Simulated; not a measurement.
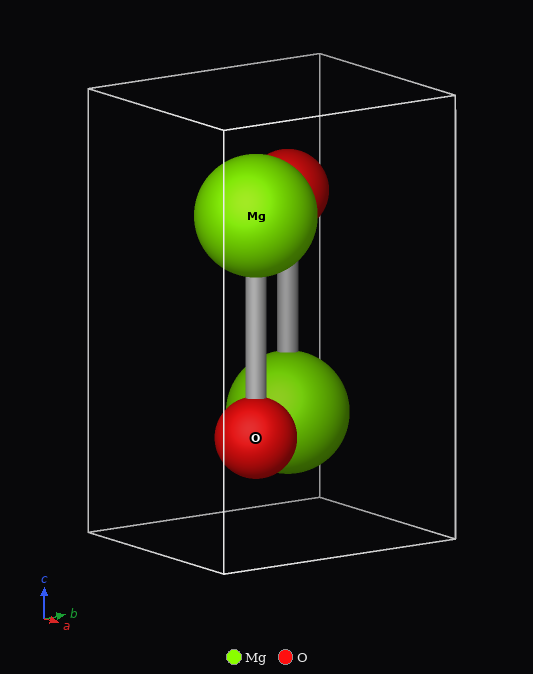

An orthographic ball-and-stick view of the structure, slightly off an axis. The wireframe shows the simulation cell.

Input deck:
```yaml
crystal:
  lattice:
    - [3.5207161421, 0.0, 0.0]
    - [-1.760358071, 3.0490296186, 0.0]
    - [0.0, 0.0, 4.2374418908]
  atoms:
    - { symbol: Mg, position: [0.6666666667, 0.3333333333, 0.75] }
    - { symbol: Mg, position: [0.3333333333, 0.6666666667, 0.25] }
    - { symbol: O, position: [0.6666666667, 0.3333333333, 0.25] }
    - { symbol: O, position: [0.3333333333, 0.6666666667, 0.75] }
basis:
  ecutwfc: 500
kpoints:
  mp_grid: { grid: [6, 6, 6] }
  band_path:
    path:
      - [[0.0, 0.0, 0.0], [0.5, 0.0, 0.0], [0.33333333, 0.33333333, 0.0], [0.0, 0.0, 0.0], [0.0, 0.0, 0.5], [0.5, 0.0, 0.5], [0.33333333, 0.33333333, 0.5], [0.0, 0.0, 0.5]]
      - [[0.5, 0.0, 0.5], [0.5, 0.0, 0.0]]
      - [[0.33333333, 0.33333333, 0.5], [0.33333333, 0.33333333, 0.0]]
    npoints: 14
hamiltonian:
  xc: r2scan
scf:
  occupations: { method: gaussian, width: 0.02 }
  n_extra_bands: 10
output:
  forces: true
  stress: true
  eigenvalues: true
  populations: true
  dos: { projected: true, de: 0.02, nscf_kmesh: { grid: [9, 9, 9] } }
  bader: true
  write_density: true
  write_potential: true
  elf: true
  volumetric_format: npy
```
Run as:
```sh
dft run input.yaml --threads 1 --pin off --max-ram 2560MiB --backend cpu --events-out ev --progress --plain --runs-dir out
```

Calculation details: DFT r2SCAN, scalar-relativistic, plane waves, PAW; plane waves up to 500 eV, k-grid 6×6×6, Gaussian smearing of 0.02 eV, no spin polarisation.

> How are the electrons shared out in a Bader analysis?

Mg +1.74 e; O -1.74 e.

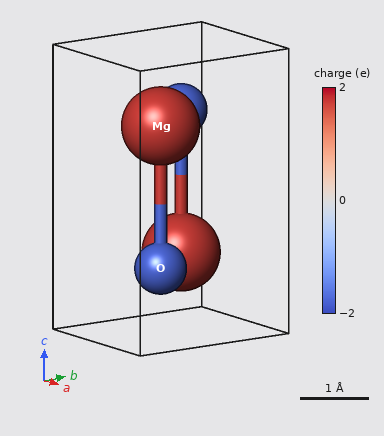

The atoms coloured by those charges.

Its origin is a structure listed in the Materials Project. Earlier steps of the study may have refined or changed the cell and positions. It went into a calculation with the program.

At this level of theory the cell isn't at rest (stretched, at -4 GPa), so its distances can differ from those at equilibrium, the more so the softer the solid.

The r2SCAN single point behind this (4 atoms in its input) took 33 s of wall time on one thread of Arm Neoverse V2, with a peak memory of 0.4 GiB. The host was shared, so the time is rough. The program was a development build.
